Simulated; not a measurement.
# CrBrO: a changed input and its effect

System: CrBrO (6 atoms in the cell).
Method of run 1: DFT, LDA, plane waves, PAW, no spin polarisation.

The structure derives from an entry of the Crystallography Open Database. Text and figures count atoms from 1; the logs count them from 0 in places.

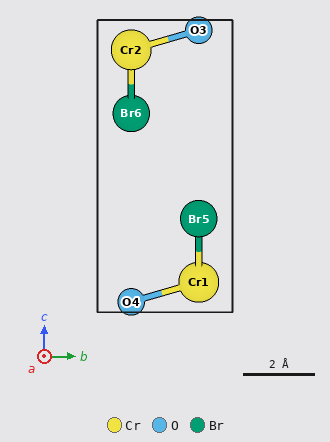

Fig. 1: The structure as given in the input (ball-and-stick view of the cell of the calculation, set on other vectors, along the a axis; atoms are numbered from 1 in the order of the input).

**Input, run 1**
```yaml
crystal:
  lattice:
    - [3.83688, 0.0, 0.0]
    - [0.0, 3.210147, 0.0]
    - [0.0, 0.0, 8.303474]
  atoms:
    - { symbol: Cr, position: [0.25, 0.25, 0.102] }
    - { symbol: Cr, position: [0.75, 0.75, 0.898] }
    - { symbol: O, position: [0.25, 0.75, 0.965] }
    - { symbol: O, position: [0.75, 0.25, 0.035] }
    - { symbol: Br, position: [0.25, 0.75, 0.32] }
    - { symbol: Br, position: [0.75, 0.25, 0.68] }
  symmetry: { tolerance: 0.0003 }
kpoints:
  mp_grid: { grid: [5, 6, 2], shift: [0, 0, 0] }
magnetization:
  spin_polarized: false
scf:
  occupations: { method: fermi_dirac }
  algorithm: direct_min
hamiltonian:
  pseudopotentials: { kind: paw }
  xc: lda
basis:
  ecutwfc: 420
output:
  forces: true
  stress: true
  eigenvalues: true
  write_density: true
  write_potential: true
  elf: true
  volumetric_format: npy
relax:
  max_steps: 40
  cell: {}
```

Launched with:
```bash
dft run input.yaml --threads 1 --pin off --max-ram 2560MiB --backend cpu --events-out ev --progress --plain --runs-dir out
```

Hardware: 1 thread of Intel Xeon (Granite Rapids), 192 GiB of memory available, shared host.

**Output, shortened to warnings, some set-up lines, iterations and results (run 1)**
```
Basis set: ecut = 420 eV, 2009 PW (Γ)
Symmetry: 8 space group operations
k-points: 24 of 60
Initial density: superposition of atomic densities (neutral atoms: chi_scale 0, normalization atom), corrected by the library's trained network
[...]
SCF iter   1: F=—  HF=-13145.078680 eV  |F-HF|=—  |Δ(HF+E_count)|=         —  Δρ=1.16e-2  dr2=1.13e-1  ethr=1.77e-3  ⟨swp⟩=5.1  Hψ=3250  notcnv=0
SCF iter   2: F=—  HF=-13145.075015 eV  |F-HF|=—  |Δ(HF+E_count)|=   3.66e-3  Δρ=8.65e-3  dr2=5.33e-2  ethr=2.10e-4  ⟨swp⟩=4.0  Hψ=2233  notcnv=0
SCF iter   3: F=—  HF=-13145.058960 eV  |F-HF|=—  |Δ(HF+E_count)|=   1.61e-2  Δρ=2.03e-3  dr2=5.20e-3  ethr=8.73e-6  ⟨swp⟩=3.2  Hψ=3327  notcnv=0
SCF iter   4: F=—  HF=-13145.058000 eV  |F-HF|=—  |Δ(HF+E_count)|=   9.60e-4  Δρ=3.25e-4  dr2=1.58e-4  ethr=8.73e-6  ⟨swp⟩=2.2  Hψ=1523  notcnv=0  defer=1
SCF iter   5: F=—  HF=-13145.057970 eV  |F-HF|=—  |Δ(HF+E_count)|=   2.97e-5  Δρ=4.35e-5  dr2=1.45e-6  ethr=2.93e-7  ⟨swp⟩=2.7  Hψ=1540  notcnv=0  defer=2
[... 102 lines ...]
SCF iter   3: F=—  HF=-13145.722043 eV  |F-HF|=—  |Δ(HF+E_count)|=   6.48e-8  Δρ=2.91e-6  dr2=5.67e-9  ethr=7.58e-12  ⟨swp⟩=4.8  Hψ=3867  notcnv=0
SCF iter   4: F=—  HF=-13145.722043 eV  |F-HF|=—  |Δ(HF+E_count)|=   2.40e-9  Δρ=5.06e-7  dr2=2.04e-10  ethr=4.73e-12  ⟨swp⟩=3.0  Hψ=1693  notcnv=0
SCF iter   5: F=-13145.722043 eV  HF=-13145.722043 eV  |F-HF|=7.28e-12  |Δ(HF+E_count)|=  3.46e-11  Δρ=6.85e-8  dr2=6.60e-12  ethr=1.00e-12  ⟨swp⟩=2.0  Hψ=1520  notcnv=0
SCF 14 converged in 5 iterations: F = -13145.722043 eV  dr2 = 6.60e-12
relax step  14: F+E_penalty+E_count = -13145.72204346 eV  Δ(F+E_penalty+E_count) = +1.831e-3 eV  max|allowed force component| = 2.328e-3 eV/Å  Δτ_max = 0.0000 Å  P = -0.021 …
basis re-selected at this cell: Δ(F+E_penalty+E_count) = +1.831e-3 eV, ΔP = -0.026 GPa vs the last step (what re-selecting the basis moved, of the pressure what is left beyond the Pulay correction that the steps carried, after the strain that the cell walked since its last selection, with what the …
SCF converged after 5 iterations
Stability not checked: this state was not tested for a lower state beside it, because a direct minimisation reached the state, and no test of it is asked (direct_minimisation; see scf.lower_state_search)
Free energy (F): -13145.722043 eV
Harris-Foulkes:  -13145.722043 eV  (|F-HF|=7.28e-12)
Internal energy: -13145.431147 eV  (E = F + TS)
E sigma→0 (E₀):  -13145.576595 eV
Entropy (-TS):   -0.290896 eV (-48.483 meV/atom)
Fermi energy:    9.337898 eV
--- Per-component energies (eV) ---
  E_band       = -578.948379
  E_kinetic    = 1306.154657
  E_local      = -8251.228736  (includes V_loc(G=0)·N_el)
  E_nonlocal   = 412.738663
  E_hartree    = 3640.578552
  E_xc         = -944.600914
  E_vxc        = -751.668415  (∫ρ·V_xc dr)
  E_paw        = -6897.170584  (= ΣΔE_a)
  E_vpaw       = -576.107369  (= ΣTr[D̂ρ^β])
  E_aug_tail   = 0.005830  (compensation charges beyond the density's cutoff)
  E_ewald      = -2413.245732
  E_core_change = 1.337115  (= ΣΔE_core)
  E_smearing   = -0.290896  (= −TS)
  E_closure    = -0.000000  (closes the sum)
  Σ components = -13145.722043   (vs F -13145.722043, Δ=0.00e0)
--- Forces (eV/Å), atoms counted from 1 ---
  atom   1  Cr     0.00000000    -0.00000000     0.00232825
  atom   2  Cr     0.00000000     0.00000000    -0.00232825
  atom   3  O      0.00000000    -0.00000000     0.00211617
  atom   4  O      0.00000000     0.00000000    -0.00211617
  atom   5  Br     0.00000000     0.00000000    -0.00071023
  atom   6  Br     0.00000000    -0.00000000     0.00071023
  max |Σ_I F_I| component: 0.00e0 eV/Å
--- Stress (GPa, compression-positive) ---
       -0.010573       0.000000      -0.000000
        0.000000      -0.006434       0.000000
       -0.000000       0.000000      -0.046699
  P = ⅓ Tr σ = -0.0212 GPa (-0.212 kbar)
--- Relaxed structure (12 steps of the walk, 11 accepted, 2 SCFs on fresh bases) ---
  F+E_penalty+E_count = -13145.72204346 eV   max|allowed force component| = 2.328e-3 eV/Å   (the final SCF, on the basis selected at the relaxed cell)
[...]
```

For run 2 the input was changed thus:
```diff
-  occupations: { method: fermi_dirac }
-  algorithm: direct_min
+  occupations: { method: cold, width: 0.025 }
```

How does run 2 compare with run 1?

The energy of run 2 (smearing taken to zero) is 0.31 meV per atom higher, which comes mainly from the change of smearing; a solver setting shouldn't move a converged energy. The volume per atom goes from 15.11 to 14.98 Å³. On the same kind of shared host run 2 took about 0.43 times as long.

**Output, shortened to warnings, some set-up lines, iterations and results (run 2)**
```
Basis set: ecut = 420 eV, 2009 PW (Γ)
Symmetry: 8 space group operations
k-points: 24 of 60
Initial density: superposition of atomic densities (neutral atoms: chi_scale 0, normalization atom), corrected by the library's trained network
[...]
SCF iter   1: F=—  HF=-13144.827884 eV  |F-HF|=—  |Δ(HF+E_count)|=         —  Δρ=1.20e-2  dr2=1.08e-1  ethr=1.77e-3  ⟨swp⟩=7.3  Hψ=3426  notcnv=0
SCF iter   2: F=—  HF=-13144.840753 eV  |F-HF|=—  |Δ(HF+E_count)|=   1.29e-2  S|Δr|=    0.00e0  Δρ=2.21e-2  dr2=2.03e-1  ethr=2.00e-4  ⟨swp⟩=2.1  Hψ=1693  notcnv=0  defer=22  …
SCF iter   3: F=—  HF=-13144.821437 eV  |F-HF|=—  |Δ(HF+E_count)|=   1.93e-2  S|Δr|=    0.00e0  Δρ=1.20e-2  dr2=6.93e-2  ethr=2.00e-4  ⟨swp⟩=2.2  Hψ=1290  notcnv=0  defer=22
SCF iter   4: F=—  HF=-13144.808949 eV  |F-HF|=—  |Δ(HF+E_count)|=   1.25e-2  S|Δr|=    0.00e0  Δρ=4.62e-3  dr2=1.86e-2  ethr=1.28e-4  ⟨swp⟩=2.1  Hψ=1133  notcnv=0  defer=22
SCF iter   5: F=—  HF=-13144.807361 eV  |F-HF|=—  |Δ(HF+E_count)|=   1.59e-3  S|Δr|=    0.00e0  Δρ=2.47e-3  dr2=5.30e-3  ethr=3.44e-5  ⟨swp⟩=1.7  Hψ=907  notcnv=0  defer=22
[... 157 lines ...]
SCF iter   5: F=—  HF=-13145.574482 eV  |F-HF|=—  |Δ(HF+E_count)|=   1.04e-8  S|Δr|=    0.00e0  Δρ=4.00e-6  dr2=1.21e-8  ethr=1.02e-10  ⟨swp⟩=2.3  Hψ=1167  notcnv=0
SCF iter   6: F=—  HF=-13145.574482 eV  |F-HF|=—  |Δ(HF+E_count)|=   2.32e-9  S|Δr|=    0.00e0  Δρ=5.63e-7  dr2=9.44e-11  ethr=2.24e-11  ⟨swp⟩=2.0  Hψ=1003  notcnv=0
SCF iter   7: F=-13145.574482 eV  HF=-13145.574482 eV  |F-HF|=7.28e-12  |Δ(HF+E_count)|=  3.09e-11  S|Δr|=    0.00e0  Δρ=1.56e-7  dr2=6.56e-12  ethr=1.00e-12  ⟨swp⟩=8.1  …
SCF 16 converged in 7 iterations: F = -13145.574482 eV  dr2 = 6.56e-12
relax step  16: F+E_penalty+E_count = -13145.57448163 eV  Δ(F+E_penalty+E_count) = +2.304e-3 eV  max|allowed force component| = 8.963e-3 eV/Å  Δτ_max = 0.0000 Å  P = -0.016 …
basis re-selected at this cell: Δ(F+E_penalty+E_count) = +2.304e-3 eV, ΔP = -0.024 GPa vs the last step (what re-selecting the basis moved, of the pressure what is left beyond the Pulay correction that the steps carried, after the strain that the cell walked since its last selection, with what the …
SCF converged after 7 iterations
Stability not checked: this state was not tested for a lower state beside it, because cold or Methfessel-Paxton smearing, or corrected tetrahedra, fill the levels in a way that the test cannot read (fill_not_monotonic; see scf.lower_state_search)
Free energy (F): -13145.574482 eV
Harris-Foulkes:  -13145.574482 eV  (|F-HF|=7.28e-12)
Internal energy: -13145.575200 eV  (E = F + TS)
E sigma→0 (E₀):  -13145.574721 eV
Entropy (-TS):   0.000718 eV (0.120 meV/atom)
Fermi energy:    9.372566 eV
Step filling:    the computed levels leave a gap of 0.0245 eV = 1.0 smearing widths at the electron count; against every level under it full and every level over it empty, smearing changes F+E_penalty+E_count by +0.536 meV and its σ→0 estimate by +0.296 meV
--- Per-component energies (eV) ---
  E_band       = -576.304482
  E_kinetic    = 1306.621132
  E_local      = -8269.955807  (includes V_loc(G=0)·N_el)
  E_nonlocal   = 412.364118
  E_hartree    = 3651.367243
  E_xc         = -944.932927
  E_vxc        = -752.100585  (∫ρ·V_xc dr)
  E_paw        = -6897.039390  (= ΣΔE_a)
  E_vpaw       = -575.973629  (= ΣTr[D̂ρ^β])
  E_aug_tail   = 0.005822  (compensation charges beyond the density's cutoff)
  E_ewald      = -2405.342506
  E_core_change = 1.337115  (= ΣΔE_core)
  E_smearing   = 0.000718  (= −TS)
  E_closure    = 0.000000  (closes the sum)
  Σ components = -13145.574482   (vs F -13145.574482, Δ=0.00e0)
--- Forces (eV/Å), atoms counted from 1 ---
  atom   1  Cr     0.00000000    -0.00000000    -0.00088605
  atom   2  Cr    -0.00000000     0.00000000     0.00088605
  atom   3  O     -0.00000000     0.00000000     0.00341149
  atom   4  O      0.00000000    -0.00000000    -0.00341149
  atom   5  Br    -0.00000000     0.00000000     0.00896280
  atom   6  Br     0.00000000    -0.00000000    -0.00896280
  max |Σ_I F_I| component: 0.00e0 eV/Å
--- Stress (GPa, compression-positive) ---
       -0.048635       0.000000      -0.000000
        0.000000       0.028925      -0.000000
[...]
```

**The two runs side by side**

| quantity | run 1 | run 2 |
| --- | --- | --- |
| outcome | converged | converged |
| free energy per atom (eV) | −2190.9537 | −2190.9291 |
| energy per atom, smearing taken to zero (eV) | −2190.9294 | −2190.9291 |
| pressure (GPa) | −0.02 | −0.02 |
| volume per atom (Å³) | 15.11 | 14.98 |
| largest force (eV/Å) | 0.002 | 0.009 |
| irreducible k-points | 24 | 24 |
| SCF iterations | – | 135 |
| wall time (shared host) | 2.1 min | 56 s |

For both runs: The run has no spin polarisation, so a magnetic state may lie lower.
